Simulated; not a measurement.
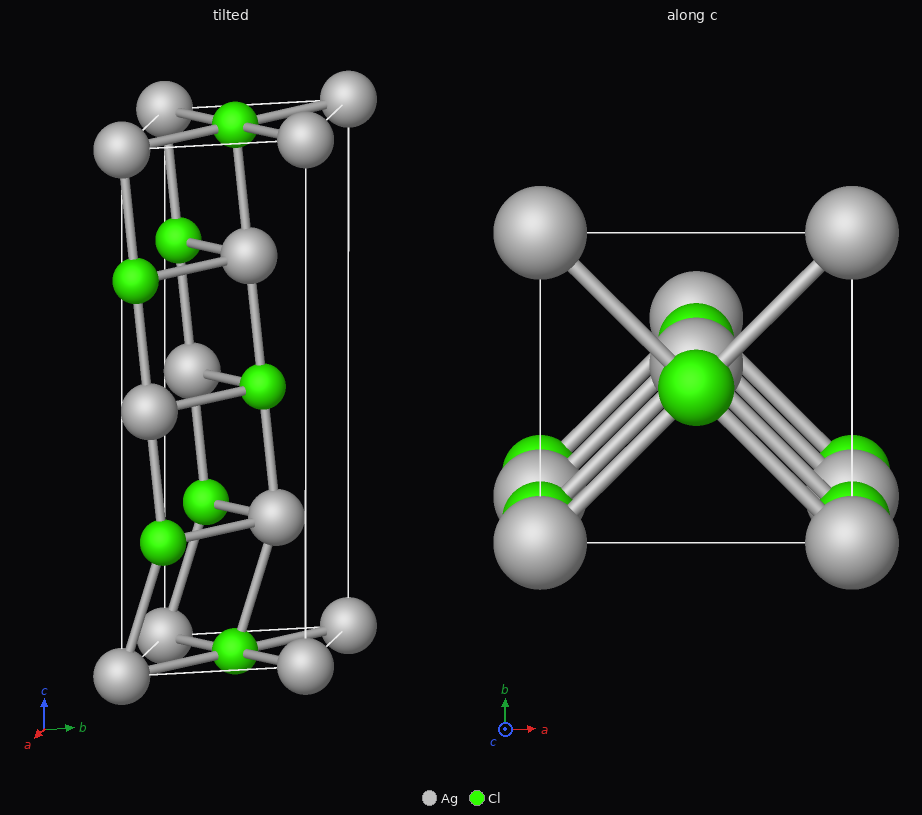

Crystal structure, ball-and-stick style, seen slightly off an axis and along the c axis. The unit cell is outlined; an atom on or near a face, edge or corner is repeated at each equivalent position.

AgCl, a = 3.97 Å, b = 3.97 Å, c = 11.29 Å, α = 83.95°, β = 90.04°, γ = 90.00°.

Method used: DFT PBE, scalar-relativistic, plane waves, PAW. It ran with 420 eV cutoff, k-points on a 7×7×3 grid, Gaussian smearing of 0.05 eV, no spin polarisation.

How large a gap does the method give, if there is one?

A semiconductor at this level, with a gap of 0.78 eV on the k-mesh (the true edges may lie between mesh points, so the gap can be somewhat smaller).

Would the cell expand or shrink if it could?

The computed pressure is -0.4 GPa (stretched: it would shrink).

The initial geometry was a structure listed in the Materials Project. The cell was then strained or its atoms displaced on purpose. The program was used for an electronic-structure calculation on it.

Cost: the PBE single point behind this (8 atoms in its input) needed 31 s of wall time on 2 threads of Arm Neoverse V1, with a peak memory of 0.79 GiB. The host was shared, so the time is rough. The program was a development build.
